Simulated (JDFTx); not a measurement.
## CaO: 7 runs along one coordinate

System: CaO (Fm-3m, 2 atoms in the cell).
Method: Kohn-Sham DFT of a periodic cell, PBEsol, PseudoDojo-SR-PBEsol-0.4.1-standard, no spin polarisation (JDFTx 1.7.0 (patched build)).

The 7 runs differ only in the geometry, by an even scaling of the cell at fixed fractional positions. The structure derives from a Materials Project entry.

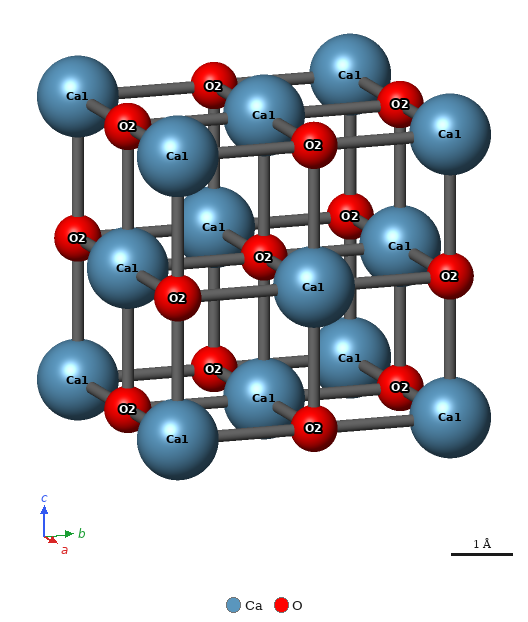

Figure 1. The structure of run 4 (ball-and-stick view of the cell 4 times as large as that of the calculation, set on its symmetry axes, seen slightly off an axis; atoms are numbered from 1 in the order of the input).

## Input file of run 4
```
include CaO.lattice
coords-type Lattice
include CaO.ionpos

ion-species pseudo/Ca.upf
ion-species pseudo/O.upf
elec-cutoff 42 336
elec-ex-corr gga-PBEsol
kpoint-folding 10 10 10
elec-smearing Fermi 0.0018374661
elec-n-bands 14
electronic-SCF nIterations 100 energyDiffThreshold 1e-09
electronic-minimize nIterations 30 energyDiffThreshold 1e-7
forces-output-coords Cartesian

dump-name run.$VAR
dump End Ecomponents EigStats BandEigs Kpoints Forces Stress ElecDensity Dtot KEdensity
```

## File CaO.lattice of run 4
```
lattice \
    0.0000000000     4.5420619907     4.5420619907 \
    4.5420619907     0.0000000000     4.5420619907 \
    4.5420619907     4.5420619907     0.0000000000
```

## File CaO.ionpos of run 4
```
ion Ca     0.0000000000     0.0000000000     0.0000000000 1
ion O      0.5000000000     0.5000000000     0.5000000000 1
```

Command:
```bash
jdftx -c 1 -i CaO.in -o CaO.out
```

Run 3 differs from it as follows:
```diff
-    0.0000000000     4.5420619907     4.5420619907 \
-    4.5420619907     0.0000000000     4.5420619907 \
-    4.5420619907     4.5420619907     0.0000000000
+    0.0000000000     4.5115774348     4.5115774348 \
+    4.5115774348     0.0000000000     4.5115774348 \
+    4.5115774348     4.5115774348     0.0000000000
```

## Results, with one run withheld

| run | volume per atom (Å³) | free energy per atom, from the lowest run given (meV) | pressure (GPa) | gap on the mesh (eV) |
| --- | --- | --- | --- | --- |
| 1 | 13.052 | 5.07 | 4.26 | 3.53 |
| 2 | 13.330 | 0.00 | 1.56 | 3.54 |
| 3 | 13.608 | ? | ? | ? |
| 4 | 13.886 | 2.69 | −3.01 | 3.56 |
| 5 | 14.163 | 9.57 | −4.95 | 3.57 |
| 6 | 14.441 | 19.63 | −6.68 | 3.57 |
| 7 | 14.719 | 32.53 | −8.24 | 3.58 |

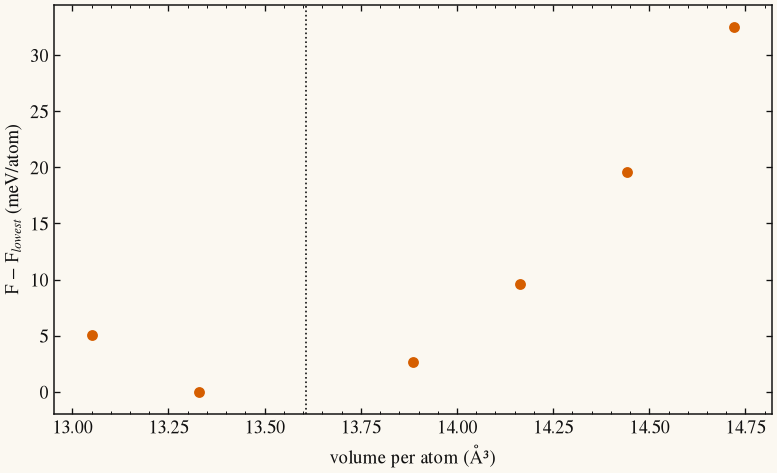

Figure 2. Free energy per atom of the runs given; the dotted line marks run 3.

What should run 3 give?

A cubic polynomial in V^(−2/3) (the Birch–Murnaghan form), fitted to the 6 runs given, misses them by at most 0.01 meV per atom. With x = V^(−2/3) − 0.17289 Å⁻², it reads F = 3.1727 − 2386 x + 3.485e+05 x² + 4.4667e+05 x³ (meV per atom). At run 3 it gives −0.64 meV per atom, and the run itself gives −0.64. The slope of the fit gives a pressure −dF/dV of −0.82 GPa there, and the run prints −0.85 GPa. The fit has its minimum at 13.510 Å³ per atom, where V d²F/dV² gives 116 GPa: the bulk modulus at this level, since symmetry fixes the shape and the positions. The gap on the mesh goes, without turning, from 3.53 eV in run 1 to 3.58 eV in run 7; run 3 has 3.55 eV. These are gaps of this functional on this mesh, which can miss the band edges; they aren't the measured gap.

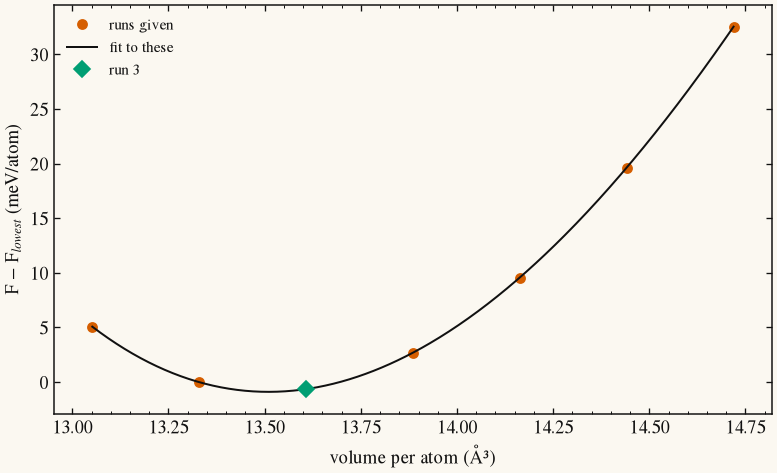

Figure 3. The fit and the withheld run.

## Some lines of the output (run 3)
```
[...]
unit cell volume = 183.66
     Etot =      -52.9910099628786355
        F =      -52.9910099628786355
	HOMO-LUMO gap: +0.130570
	Optical gap  : +0.144258 at state 30 ( [ +0.000000 +0.500000 +0.500000 ] spin 0 )
```

Run times: 7 timed runs behind this (PBEsol equation of state; inputs of 2 atoms) needed 78 to 94 s of wall time each (median 85 s), on one thread of Arm Neoverse V2. The hosts were shared, so the times are rough.
